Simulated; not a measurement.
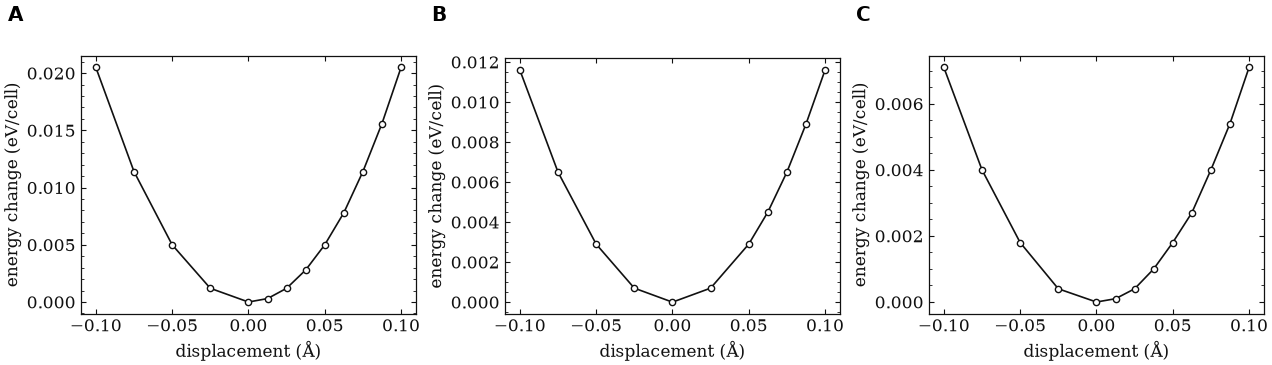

Each panel shows the energy change against displacement for one of these solids: BaC₂, R-3m (No. 166), 19.7 Å³/atom, moved element C, direction [0.0, 0.0, 1.0]; MgO, Fm-3m (No. 225), 9.7 Å³/atom, moved element O, direction [0.0, 0.0, 1.0]; TiPd, Pm-3m (No. 221), 16.1 Å³/atom, moved element Ti, direction [-0.57735, -0.57735, -0.57735].

Calculation: all atoms of one element of a crystal moved along a line, all else fixed, by plane-wave density functional theory with PAW datasets, free energies less that of the undisturbed cell, pressure positive in compression; scalar-relativistic. Level: LDA, no spin polarisation.

Which panel belongs to which solid?

A is MgO (energy change from 0.0000 eV/cell to 0.0205 eV/cell); B is TiPd (energy change from 0.0000 eV/cell to 0.0116 eV/cell); C is BaC₂ (energy change from 0.0000 eV/cell to 0.0071 eV/cell).

For BaC₂, limits of the calculation: odd k mesh can miss points on the zone edge; reference crystal is not relaxed.

For MgO, limits of the calculation: reference crystal is not relaxed.

For TiPd, limits of the calculation: reference crystal is not relaxed.

Run times: 25 of the runs behind this (LDA single point; inputs of 2 to 3 atoms) took 0.62 to 15 s of wall time each (median 3.7 s), on one thread (processor not recorded). The program was a development build.
